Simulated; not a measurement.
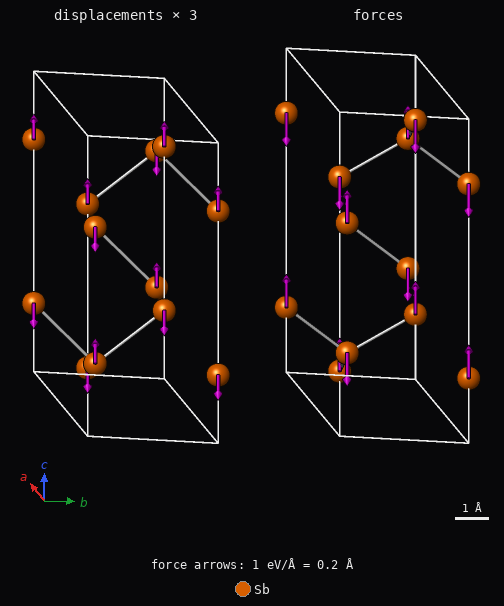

Left: a symmetric starting cell of Sb (made from another compound by putting Sb in place of P), with purple arrows for the displacements applied to it (without the part that the change of the cell carries along). Right: the displaced structure with the computed forces. Besides, the cell is strained by +7.9 % along c and −1.1 % across it (volume +5.5 %). A ball-and-stick model of the conventional cell (3 times the calculation's cell), seen from a free direction. Lengths and directions refer to the drawn axes.

Computed with DFT PBE, scalar-relativistic, plane waves, PAW. Set-up: plane-wave cutoff 420 eV; k-point mesh 12 × 12 × 12; occupations gaussian; smearing width 0.1 eV; no spin polarisation.

> Where do the forces point?

Atoms are displaced by 0.32 Å relative to the cell. No relaxation follows. The starting cell wasn't computed here and needn't be at equilibrium, so pressure and forces aren't due to the change alone. The pressure is 35.6 GPa (not all of it need come from the change, since the unchanged cell can be under pressure at this level too). The principal stresses (compression positive) are 12.5 GPa along c and 47.2 GPa across it. The largest forces, 6.2 eV/Å, act on 2 Sb atoms of the calculation's cell. The forces point straight back along the displacements (cosine −1.00). Among the bonded contacts that change: Sb–Sb 2.704 → 2.461 Å. The space group stays R-3m (No. 166).

Time and hardware: the PBE single point behind this (2 atoms in its input) took 5.7 s on one thread (processor not recorded). The command was `dft run input.yaml --threads 1 --pin off --max-ram 1331MiB --backend cpu --events-out ev --progress --plain --runs-dir out`. The program was a development build.
